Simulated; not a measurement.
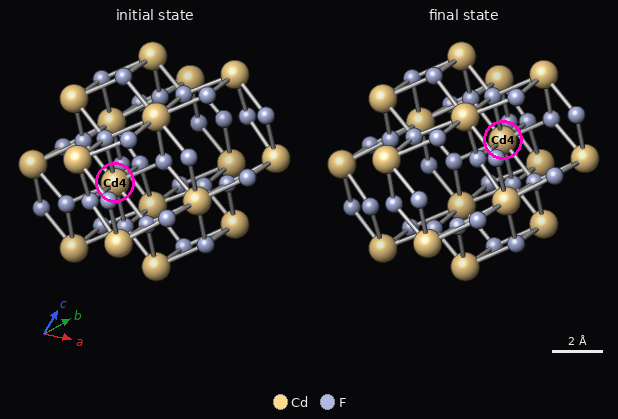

The two relaxed end points of a path for a defect cell of composition Cd7F16 with a Cd vacancy (23 atoms in the cell). A ball-and-stick model of the atoms within 5.5 Å of the middle of the path, seen from a free direction. The moving atom is ringed, with any periodic copies. Bonds to atoms that aren't drawn are left out.

The calculation used DFT, PAW plane waves, PBE.

Settings: plane-wave cutoff 420 eV; k-point mesh 2 × 2 × 2; Fermi-Dirac smearing 0.1 eV; 3 movable images; climbing image; force threshold 0.05 eV/Å; iteration limit 40.

Start:
```
CELL_PARAMETERS angstrom
0.00000 5.39377 5.39377
5.39377 0.00000 5.39377
5.39377 5.39377 0.00000
ATOMIC_POSITIONS crystal
Cd 0.00081 0.99944 0.99957
F 0.13301 0.12191 0.12221
F 0.39973 0.36648 0.36668
Cd 0.00080 0.99943 0.49957
F 0.13377 0.10059 0.63244
F 0.37807 0.36724 0.87707
Cd 0.00081 0.49944 0.99956
F 0.13373 0.63238 0.10082
F 0.37830 0.87683 0.36731
F 0.13377 0.63246 0.63250
F 0.37824 0.87686 0.87687
Cd 0.50081 0.99944 0.99958
F 0.62339 0.12213 0.12213
F 0.86785 0.36645 0.36656
Cd 0.50079 0.99943 0.49958
F 0.62342 0.12204 0.63187
F 0.86790 0.36649 0.89840
Cd 0.50080 0.49944 0.99959
F 0.62340 0.63167 0.12211
F 0.86773 0.89834 0.36671
Cd 0.50082 0.49943 0.49958
F 0.60194 0.63230 0.63253
F 0.86864 0.87682 0.87704
```

End:
```
CELL_PARAMETERS angstrom
0.00000 5.39377 5.39377
5.39377 0.00000 5.39377
5.39377 5.39377 0.00000
ATOMIC_POSITIONS crystal
Cd 0.00057 0.99937 0.99956
F 0.13354 0.13229 0.10067
F 0.37804 0.37679 0.36739
Cd 0.00056 0.49940 0.49957
F 0.13356 0.13238 0.63248
F 0.37789 0.37681 0.87705
Cd 0.00058 0.49939 0.99957
F 0.13278 0.62197 0.12225
F 0.39953 0.86638 0.36658
F 0.13351 0.60052 0.63255
F 0.37798 0.86716 0.87692
Cd 0.50052 0.99939 0.99961
F 0.62313 0.13161 0.12218
F 0.86761 0.39826 0.36657
Cd 0.50058 0.99938 0.49958
F 0.60168 0.13233 0.63263
F 0.86838 0.37675 0.87697
Cd 0.50058 0.49937 0.99958
F 0.62318 0.62202 0.12210
F 0.86755 0.86646 0.36665
Cd 0.50057 0.49937 0.49959
F 0.62318 0.62190 0.63180
F 0.86759 0.86644 0.89851
```

Question: Predict the minimum-energy path and its barrier.

Answer: The barrier is about 2.02 eV in both directions, with image 2 at the top; the ends have the same energy. It is a vacancy jump: a nearby atom moves into the empty site and leaves its own site empty. A Cd atom travels furthest, 3.81 Å from end to end, along +b, on a straight line. At the highest image its nearest neighbour (F) is 1.99 Å away, against 2.29 Å at the start, and the surrounding atoms stand up to 0.55 Å off the mean of their end positions. The band converged in 8 iterations. The largest component of the band force went from 43 to 0.018 eV/Å. The climbing image converged on the top of the path. Its curvatures weren't checked.

Energies of the converged images:

```json
{"image": "0", "path (Å)": "0.00", "E (eV)": "0.000"}
{"image": "1", "path (Å)": "1.20", "E (eV)": "0.724"}
{"image": "2", "path (Å)": "2.40", "E (eV)": "2.016"}
{"image": "3", "path (Å)": "3.60", "E (eV)": "0.724"}
{"image": "4", "path (Å)": "4.80", "E (eV)": "0.000"}
```

The geometry at the top of the path:

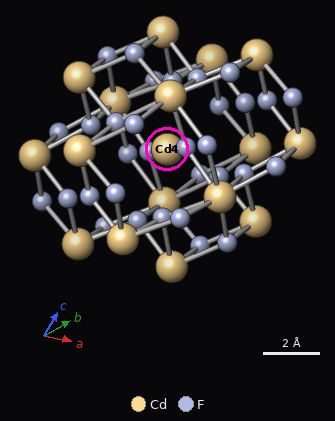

Limits of the set-up: the k-point mesh may be coarse for a cell with partly filled bands; the periodic images lie only 7.6 Å apart, so the values are limited by the cell's size.

Timing: the run behind this (23 atoms in its input) needed 4.7 min of wall time on 4 threads of Intel Xeon Platinum 8259CL (Skylake/Cascade Lake), with a peak memory of 1.9 GiB. Command: `dft run input.yaml --threads 4 --pin off --max-ram 8192MiB --backend cpu --events-out ev --progress --plain --runs-dir out`. The host was shared, so the time is rough. The program was a development build.
